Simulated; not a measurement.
## Single-point calculation, with input and output: GaP

System: GaP (I-4m2, 2 atoms in the cell).
Method: DFT PBE, scalar-relativistic, plane waves, PAW, no spin polarisation.

The structure derives from an entry of the Crystallography Open Database. It belongs to a series of runs on one base structure; here: ratio of the length along z to the lengths across it x 0.85, volume and fractional coordinates fixed. Figures and captions count atoms from 1; the log counts them from 0 in places.

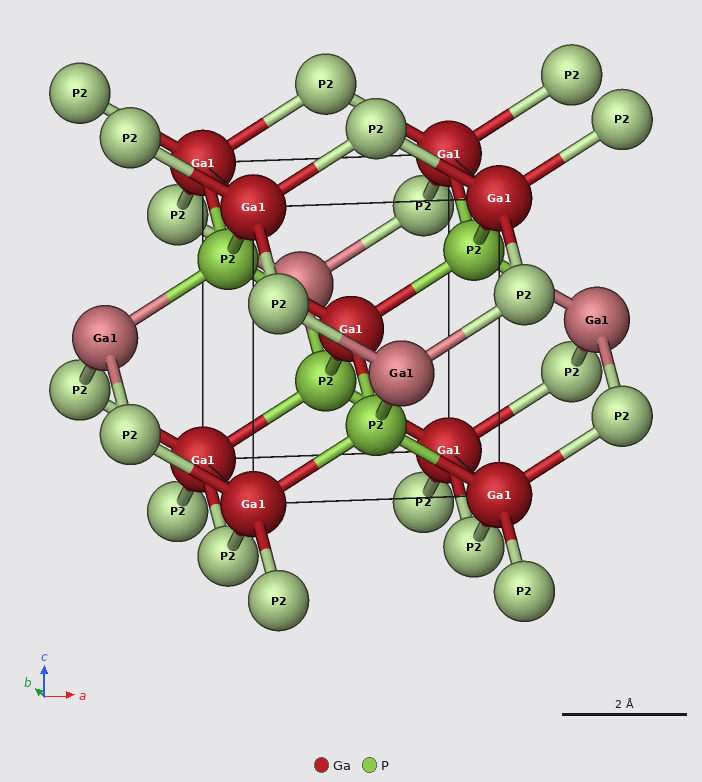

*The structure (ball-and-stick view of the cell 2 times as large as that of the calculation, set on its symmetry axes, seen slightly off an axis; neighbours outside the cell are drawn fainter; atoms are numbered from 1 in the order of the input). An atom can appear more than once, as a periodic image.*

Near neighbours in the periodic cell (some may lie outside the picture): Ga has 4 P at 2.37 Å; P has 4 Ga at 2.37 Å.

### Summary

- outcome: converged
- space group (tolerance 0.01 Å): I-4m2 (119)
- electrons treated: 18
- free energy: −4539.4183 eV
- Fermi energy: 7.639 eV
- gap on the k-point mesh: 0.18 eV
- pressure: 1.86 GPa
- largest force (length of the vector): under 0.001 eV/Å
- hardware: 1 thread of Intel Xeon @ 2.50GHz (Skylake/Cascade Lake), 189 GiB of memory available, shared host
- wall time: 14 s
- peak memory: 0.39 GiB

### Input file
```yaml
crystal:
  lattice:
    - [0.0, 2.8769570149, 2.4454134627]
    - [2.8769570149, 0.0, 2.4454134627]
    - [2.8769570149, 2.8769570149, 0.0]
  atoms:
    - { symbol: Ga, position: [0.0, 0.0, 0.0] }
    - { symbol: P, position: [0.75, 0.75, 0.75] }
basis:
  ecutwfc: 420
kpoints:
  mp_grid: { grid: [10, 10, 10] }
hamiltonian:
  xc: pbe
scf:
  occupations: { method: gaussian, width: 0.05 }
output:
  forces: true
  stress: true
  eigenvalues: true
  write_density: true
  write_potential: true
  elf: true
  volumetric_format: npy
```

Run as:
```bash
dft run input.yaml --threads 1 --pin off --max-ram 2560MiB --backend cpu --events-out ev --progress --plain --runs-dir out
```

### Log
```
Engine: dft, x86_64-unknown-linux-gnu
Pseudopotentials: kind: paw
Pseudopotential: Ga, paw, valence charge 13, recommended cutoff 420 eV (normal), Ga.paw
Pseudopotential: P, paw, valence charge 5, recommended cutoff 420 eV (normal), P.paw
Functional definition: PBE
  parameter kappa = 0.804
  parameter beta = 0.06672455060314922
  exchange = pbe_x(kappa = kappa, mu = beta*pi^2/3)
  correlation = pbe_c(beta = beta)
Crystal: 2 atoms, lattice volume = 40.481 Å³
Basis set: ecut = 420 eV, 789 PW (Γ), exchange–correlation on 54×54×60 points (8 copies of the dense FFT grid, shifted against one another)
Bands: 13, of which v1, the nominal top of the filled ones, is band 9 counted from 1 (8 counted from 0)
Symmetry: 8 space group operations
Space group: I-4m2 (ITA 119), of the structure as read, at distance tolerance 3.4e-5 Å
k-points: 102 of 1000 (time reversal used)
Non-local potential: Ga, projectors of the file, l = 0: 2, l = 1: 2, l = 2: 3, l = 3: 1
Non-local potential: P, projectors of the file, l = 0: 2, l = 1: 2, l = 2: 2
PAW form: soft (Blöchl's): semilocal exchange-correlation on the pseudo side does not see the compensation charge
PAW one-centre angular grid: Ga, 590 points (default); XC on 64 Gauss nodes
PAW one-centre angular grid: P, 110 points (default); XC on 64 Gauss nodes
Initial density: superposition of atomic densities (neutral atoms: chi_scale 0, normalization atom), corrected by the library's trained network
Initial wavefunctions: pseudopotential atomic-orbital guess
Functional: x = pbe(κ = 0.804, μ = 0.2195149727645171), c = pbe(β = 0.06672455060314922)
SCF iter   1: F=—  HF=-4539.419219 eV  |F-HF|=—  |Δ(HF+E_count)|=         —  Δρ=1.28e-3  dr2=5.01e-4  ethr=1.77e-3  ⟨swp⟩=6.0  Hψ=8629  notcnv=0
preconditioner: auto → none  [insulator: Δε(μ)=0.177 eV  Ē_g=15.455 eV  σ=0.050 eV  W_gap=0.99  n_scr=12 (ndim 8)  ℏωp=24.8 eV  f_vac=0.003  D(μ)=0.00/eV (n_scr^D=0)  ε∞_Penn≈3.6]
SCF iter   2: F=—  HF=-4539.418476 eV  |F-HF|=—  |Δ(HF+E_count)|=   7.43e-4  Δρ=1.18e-3  dr2=3.20e-4  ethr=2.79e-6  ⟨swp⟩=2.6  Hψ=3314  notcnv=0
SCF iter   3: F=—  HF=-4539.418306 eV  |F-HF|=—  |Δ(HF+E_count)|=   1.71e-4  Δρ=5.53e-4  dr2=5.99e-5  ethr=1.78e-6  ⟨swp⟩=2.0  Hψ=1859  notcnv=0
SCF iter   4: F=—  HF=-4539.418332 eV  |F-HF|=—  |Δ(HF+E_count)|=   2.60e-5  Δρ=2.28e-4  dr2=1.03e-5  ethr=3.33e-7  ⟨swp⟩=2.0  Hψ=2251  notcnv=0
SCF iter   5: F=—  HF=-4539.418328 eV  |F-HF|=—  |Δ(HF+E_count)|=   3.63e-6  Δρ=9.91e-5  dr2=2.49e-6  ethr=5.70e-8  ⟨swp⟩=2.0  Hψ=1949  notcnv=0
SCF iter   6: F=—  HF=-4539.418328 eV  |F-HF|=—  |Δ(HF+E_count)|=   4.39e-7  Δρ=6.54e-5  dr2=8.24e-7  ethr=1.38e-8  ⟨swp⟩=2.6  Hψ=2299  notcnv=0
SCF iter   7: F=-4539.418327 eV  HF=-4539.418327 eV  |F-HF|=3.19e-8  |Δ(HF+E_count)|=   3.65e-7  Δρ=1.21e-5  dr2=2.67e-8  ethr=5.56e-10  ⟨swp⟩=9.5  Hψ=10343  notcnv=0
SCF 1 converged in 7 iterations: F = -4539.418327 eV  dr2 = 2.67e-8
  Residual-converged pass: ⟨swp⟩=1.0  Hψ=1737  notcnv=0  max |occ|·‖R‖ = 7.1e-9 eV (tolerance 1.0e-8 eV)  dr2=2.67e-8  dr2_onsite=1.81e-8  max |Δocc| = 7.2e-11
  greatest PAW one-centre occupation: 0.994 electrons in one spin orbital (limit 2), on the Ga atom at site 0 (counted from 0), in its partial waves of l = 2
```

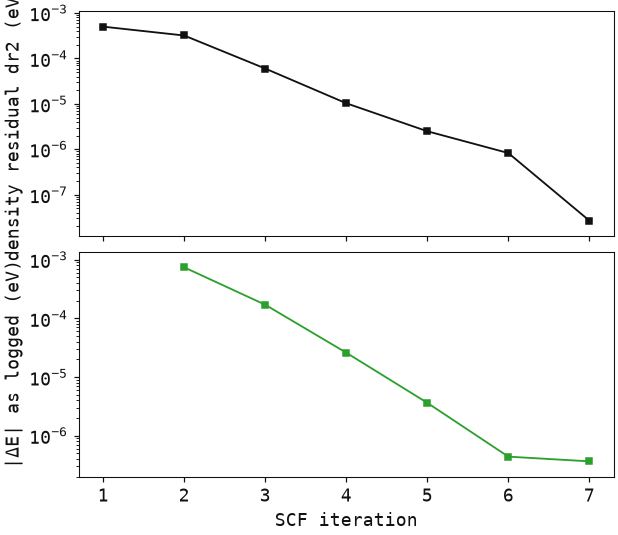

*Convergence of the self-consistent field: density residual dr2 and size of the energy change against the SCF iteration.*

The residual falls at every step.

```
SCF converged after 7 iterations
Free energy (F): -4539.418327 eV
Harris-Foulkes:  -4539.418327 eV  (|F-HF|=3.19e-8)
Internal energy: -4539.418325 eV  (E = F + TS)
E sigma→0 (E₀):  -4539.418326 eV
Entropy (-TS):   -0.000003 eV (-0.001 meV/atom)
Fermi energy:    7.639461 eV
--- Per-component energies (eV) ---
  E_band       = -58.020099
  E_kinetic    = 185.981028
  E_local      = -2193.015836  (includes V_loc(G=0)·N_el)
  E_nonlocal   = 458.898785
  E_hartree    = 1014.031279
  E_xc         = -130.570182
  E_vxc        = -118.753732  (∫ρ·V_xc dr)
  E_paw        = -2558.471581  (= ΣΔE_a)
  E_vpaw       = -419.183383  (= ΣTr[D̂ρ^β])
  E_aug_tail   = -0.000106  (compensation charges beyond the density's cutoff)
  E_ewald      = -1316.271712
  E_smearing   = -0.000003  (= −TS)
  E_closure    = 0.000000  (closes the sum)
  Σ components = -4539.418327   (vs F -4539.418327, Δ=0.00e0)
--- Forces (eV/Å), atoms counted from 1 ---
  atom   1  Ga    -0.00000000     0.00000000     0.00000000
  atom   2  P      0.00000000    -0.00000000     0.00000000
  max |Σ_I F_I| component: 2.78e-17 eV/Å
--- Stress (GPa, compression-positive) ---
       -0.986676      -0.000000       0.000000
       -0.000000      -0.986676       0.000000
        0.000000       0.000000       7.557864
  P = ⅓ Tr σ = 1.8615 GPa (18.615 kbar)
--- Band table (eV; the first three rows and the last of 102) ---
  k-point 0: bands = ["-7.4750", "-7.4750", "-7.4319", "-7.3899", "-7.3570", "-5.3516", "6.8487", "6.8487", "7.5519", "8.7535", "10.9285", "11.2720", "11.2720"]
  k-point 1: bands = ["-7.4792", "-7.4720", "-7.4342", "-7.3898", "-7.3559", "-5.2213", "5.8521", "6.6555", "7.2578", "9.3888", "10.9401", "11.4553", "11.6962"]
  k-point 2: bands = ["-7.4945", "-7.4648", "-7.4345", "-7.3898", "-7.3524", "-4.8431", "4.1110", "6.2325", "6.9912", "9.2697", "11.5497", "11.6593", "12.9043"]
  k-point 101: bands = ["-7.5758", "-7.4343", "-7.4054", "-7.4054", "-7.3208", "-1.9524", "1.0996", "3.7569", "3.7569", "7.9355", "8.1585", "17.5477", "17.5477"]
```

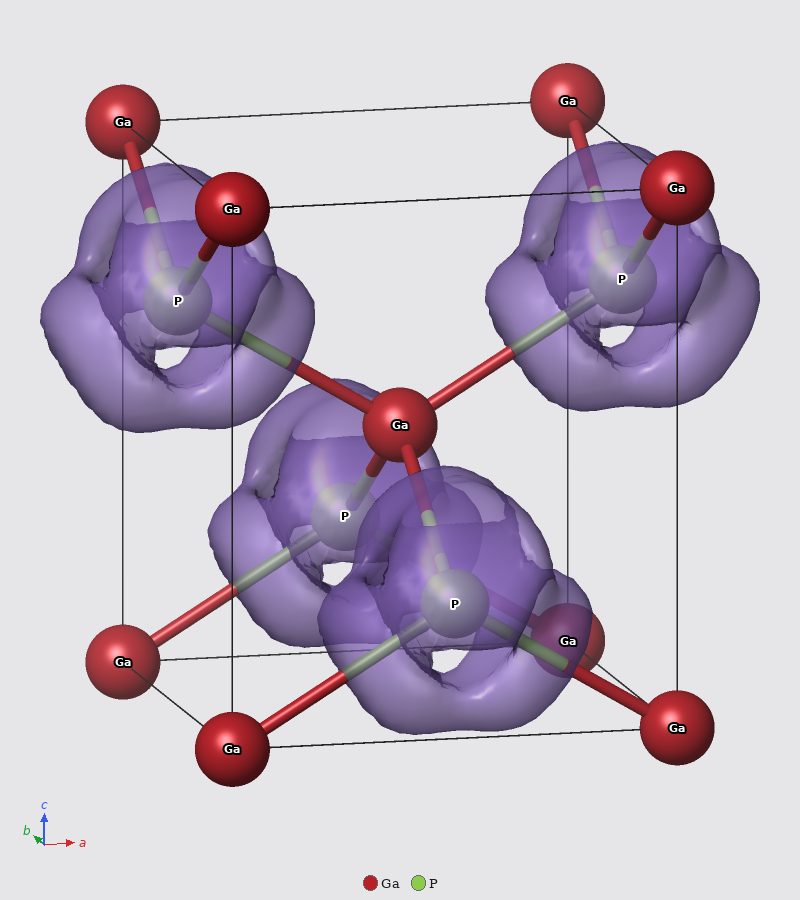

*Isosurface of the electron localisation function at 0.75 (purple), seen at an oblique angle. Only the valence region is drawn (cores and ρ < 0.01 e/Å³ removed). Sticks mark near contacts. The outline is the cell set on symmetry axes.*

Values along some short contacts: Ga–P (2.37 Å): the ELF is about 0.75 at the midpoint. The fields are those of the smooth PAW valence density.

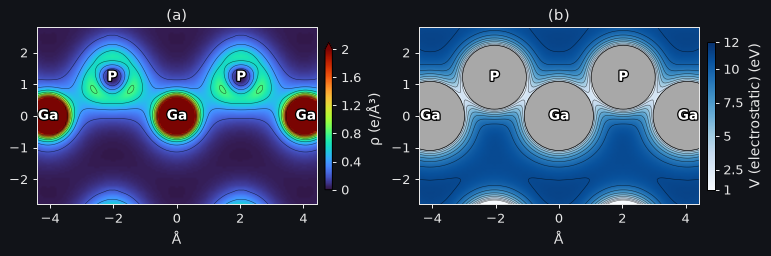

*(a) valence pseudo-density; (b) electrostatic potential (local pseudopotential plus Hartree) felt by an electron on the (010) plane of the conventional cell. Grey discs, where drawn, cover atomic cores.*

Ga–P (2.37 Å): ρ at the midpoint is about 0.54 e/Å³. Away from the nuclei the density in this plane falls to 0.02 e/Å³ at its lowest. Outside the cores the potential energy rises away from the atoms and is highest about 2.4 Å from the nearest atoms; outside the discs it spans about 10 eV, and its zero is arbitrary.
